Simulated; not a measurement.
System: CaCN2, space group R-3m, 4 atoms in the primitive cell, relaxed with r2SCAN+rVV10; a = 3.660 Å, c = 14.795 Å (hexagonal axes). Starting point: PBE, built-in PAW set, no spin polarisation, no spin-orbit coupling, 4×4×4 k mesh, 420 eV cutoff, fixed occupations. Many-body step: G0W0 with empty bands 423, screening cutoff 220 eV and frequency treatment contour deformation.

In PBE the smallest gap over these k points is 3.69 eV, with direct gaps of 4.34 eV at L, 4.47 eV at Z and 4.73 eV at Γ.

Question: What does G0W0 give?

Answer: Over the k points that were corrected, the smallest gap goes from 3.69 eV in PBE (Z to Γ) to 5.54 eV in G0W0 (Z to Γ), a change of +1.85 eV (+50 %). Counted from the valence top, the lowest empty level moves by +2.57 eV at L, +2.86 eV at Z and +1.85 eV at Γ; over the 9 points that were corrected the shifts run from +1.83 to +2.86 eV: a spread of 1.03 eV on a mean of 2.45 eV, so one scissor shift doesn't describe this level. Only two empty levels a point were corrected, so a higher one could drop under them. The quasiparticle weight (renormalisation factor) lies between 0.77 and 0.84 for the top filled and first empty levels.

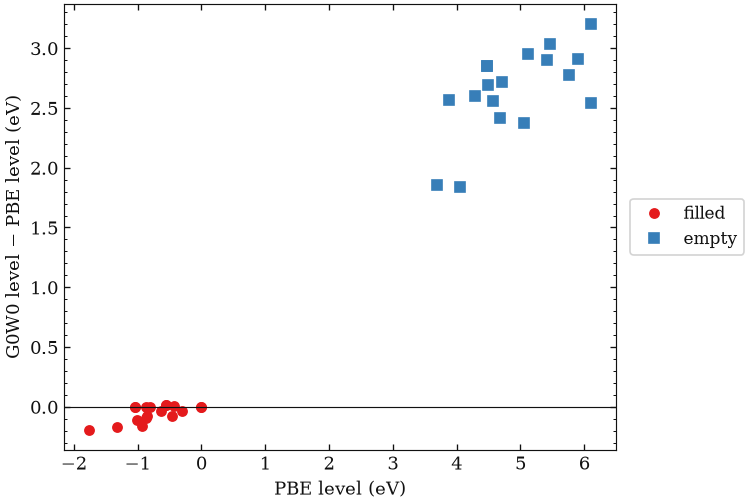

Change of each level from PBE to G0W0 against its PBE energy, both sets counted from their own valence top.

| k point | PBE direct gap (eV) | G0W0 direct gap (eV) |
| --- | --- | --- |
| L | 4.34 | 6.98 |
| Z | 4.47 | 7.33 |
| Γ | 4.73 | 6.59 |

The k mesh is coarse (spacing up to 0.51 Å⁻¹), so the values aren't converged. Bands, cutoffs and mesh are finite, so these values aren't at the basis limit.

Timing: the run behind this (4 atoms in its input) took 4.2 min (wall time) on 2 threads of Arm Neoverse V1. Launch command: `dft run input.yaml --threads 2 --pin off --max-ram 2211MiB --backend cpu --events-out ev --progress --plain --runs-dir out`. The host was shared, so the time is rough. The program was a development build.
